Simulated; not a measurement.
System: Si₂Ni, space group Fm-3m (No. 225).

The given structure:
```
CELL_PARAMETERS angstrom
0.00000 2.69570 2.69570
2.69570 0.00000 2.69570
2.69570 2.69570 0.00000
ATOMIC_POSITIONS crystal
Si 0.25000 0.25000 0.25000
Si 0.75000 0.75000 0.75000
Ni 0.00000 0.00000 0.00000
```

Method: deformation of a crystal at fixed volume, lengths along the axis scaled against those across it, fractional coordinates fixed, by plane-wave density functional theory with PAW datasets, free energies less that of the undisturbed cell; scalar-relativistic. Level: PBEsol, no spin polarisation.

wave cutoff 420 eV; k mesh 18×18×18; occupations Gaussian; smearing width 0.15 eV; k shift (0, 0, 0) (mesh steps); start relaxed; path tetragonal; axis direction (0, 0, 1) (Cartesian unit vector).

Predict the energy change against relative axial ratio. The relative axial ratio takes the values 0.707, 0.850, 1.000, 1.200, 1.414.

The energy change is 456 meV/atom at relative axial ratio 0.707 and 268 meV/atom at 1.414; the lowest computed point is at relative axial ratio 1.000 (0 meV/atom), and no other minimum shows among the points.

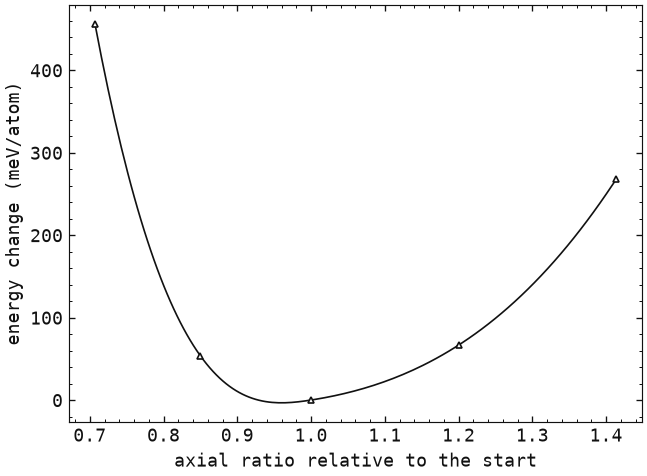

Note: no spin polarisation, a magnetic state may lie lower.

Time and hardware: 5 of the runs behind this (PBEsol single point; inputs of 3 atoms) took 6.5 to 23 s of wall time each (median 17 s), on one thread of Intel Xeon Platinum 8259CL (Skylake/Cascade Lake). The hosts were shared, so the times are rough. The program was a development build.
